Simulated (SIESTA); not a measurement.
**Energy of NiTe$_{2}$ along an even scaling of the cell**

System: NiTe$_{2}$ (3 atoms in the cell).
Method: Kohn-Sham DFT of a periodic cell, PBE, PseudoDojo 0.4 standard, converted to PSML, spin-polarised (SIESTA 5.4.2).

The 7 runs differ only in the geometry, by an even scaling of the cell at fixed fractional positions. The structure derives from an entry of the Crystallography Open Database.

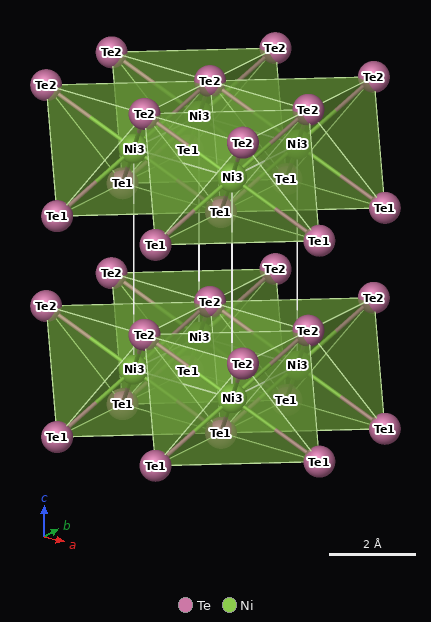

Figure 1. The structure of run 4 (polyhedral view of the cell of the calculation, seen slightly off an axis; polyhedra are completed across the faces of the cell; atoms are numbered from 1 in the order of the input).

### Input of run 4
```
SystemName                      Melonite
SystemLabel                     NiTe2
NumberOfSpecies                 2
NumberOfAtoms                   3
%block ChemicalSpeciesLabel
  1  52 Te
  2  28 Ni
%endblock ChemicalSpeciesLabel

LatticeConstant                 1.0 Ang
%block LatticeVectors
     3.8610000000     0.0000000000     0.0000000000
    -1.9305000000     3.3437240840     0.0000000000
     0.0000000000     0.0000000000     5.2970000000
%endblock LatticeVectors
AtomicCoordinatesFormat         Ang
%block AtomicCoordinatesAndAtomicSpecies
     1.9305000002     1.1145746946     3.9727500000  1
    -0.0000000002     2.2291493894     1.3242500000  1
     0.0000000000     0.0000000000     0.0000000000  2
%endblock AtomicCoordinatesAndAtomicSpecies

%block kgrid.MonkhorstPack
    8   0   0  0.0
    0   8   0  0.0
    0   0   5  0.0
%endblock kgrid.MonkhorstPack
XC.Functional                   GGA
XC.Authors                      PBE
PAO.BasisSize                   DZP
PAO.EnergyShift                 0.003 Ry
Mesh.Cutoff                     800 Ry
Spin                            polarized
%block DM.InitSpin
    1   0.000
    2   0.000
    3   1.000
%endblock DM.InitSpin
OccupationFunction              FD
ElectronicTemperature           0.05 eV
MaxSCFIterations                200
SCF.MustConverge                false
SCF.Mixer.Method                Pulay
SCF.Mixer.Weight                0.1
SCF.Mixer.History               10
SCF.DM.Tolerance                5.0e-05
SCF.H.Tolerance                 1.0e-03 eV
WriteForces                     true
Charge.Mulliken                 end
Charge.Hirshfeld                end
Charge.Voronoi                  end
SaveRho                         true
SaveElectrostaticPotential      true
%block PAO.Basis
  Te 4
  n=5 0 2
    5.635 0.000
  n=5 1 2
    7.297 0.000
  n=4 2 2
    3.260 0.000
  n=5 2 1
    7.297
  Ni 5
  n=3 0 2
    2.432 0.000
  n=4 0 2
    7.095 0.000
  n=3 1 2
    2.716 0.000
  n=4 1 1
    7.095
  n=3 2 2
    4.466 0.000
%endblock PAO.Basis
```

Command:
```bash
siesta < NiTe2.fdf > NiTe2.out 2>&1
```

Run 2 has the same physical settings and fractional positions; its lattice vectors (Å) are:
```
   3.808818    0.000000    0.000000
  -1.904409    3.298533    0.000000
   0.000000    0.000000    5.225410
```

### Results, with one run withheld

```tsv
run	volume per atom (Å³)	free energy per atom, from the lowest run given (meV)	pressure (GPa)
1	21.427	58.52	9.83
2	21.883	?	?
3	22.339	18.22	4.86
4	22.795	6.61	3.25
5	23.251	0.52	1.06
6	23.707	0.00	−0.53
7	24.163	3.24	−1.76
```

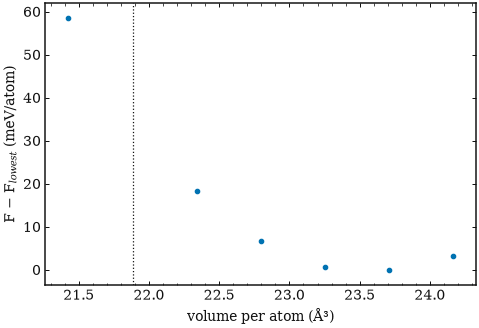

Figure 2. Free energy per atom of the runs given; the dotted line marks run 2.

Estimate the energy of run 2 from the others.

A cubic polynomial in V^(−2/3) (the Birch–Murnaghan form), fitted to the 6 runs given, misses them by at most 0.29 meV per atom. With x = V^(−2/3) − 0.12394 Å⁻², it reads F = 4.5817 + 4369.1 x + 9.2894e+05 x² − 4.9974e+06 x³ (meV per atom). At run 2 it gives 35.22 meV per atom, and the run itself gives 34.69. The slope of the fit gives a pressure −dF/dV of 7.08 GPa there, and the run prints 6.93 GPa. The two needn't agree exactly: the fit is approximate, and the printed stress carries an error of its own. The fit has its minimum at 23.574 Å³ per atom, where V d²F/dV² gives 86.1 GPa. Cell shape and fractional positions are held, so this is the stiffness under even scaling; the relaxed bulk modulus wasn't computed and can be far lower in a crystal of layers, chains or molecules like this one.

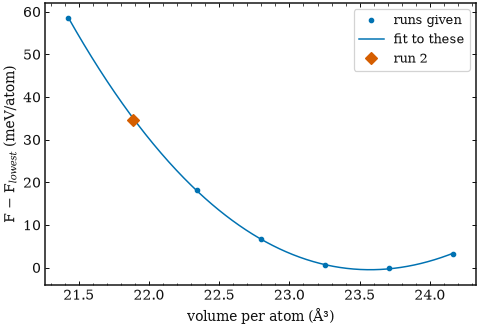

Figure 3. The fit and the withheld run.

### Some lines of the output (run 2)
```
[...]
outcell: Cell volume (Ang**3)        :     65.6495
stepf: Fermi-Dirac step function
siesta: Etot    =    -10268.889226
siesta: FreeEng =    -10268.898798
        iscf     Eharris(eV)        E_KS(eV)     FreeEng(eV)     dDmax    Ef(eV) dHmax(eV)
siesta: E_KS(eV) =           -10271.7002
siesta: E_KS - E_eggbox =    -10271.7002
siesta: Etot    =    -10271.700226
siesta: FreeEng =    -10271.720151
siesta:         Fermi =      -4.060113
siesta: Cell volume =         65.649503 Ang**3
    Orbital volume contribution        =           2.562628 eV
```

Notes: Points of doubt noted for this run: mulliken charges of long orbitals. With a small basis of atomic orbitals these values can differ much from converged plane-wave results.

Time and hardware: 7 timed runs behind this (PBE single point; inputs of 3 atoms) took 2.2 to 2.5 min of wall time each (median 2.3 min), on one thread of Arm Neoverse V1. The hosts were shared, so the times are rough.
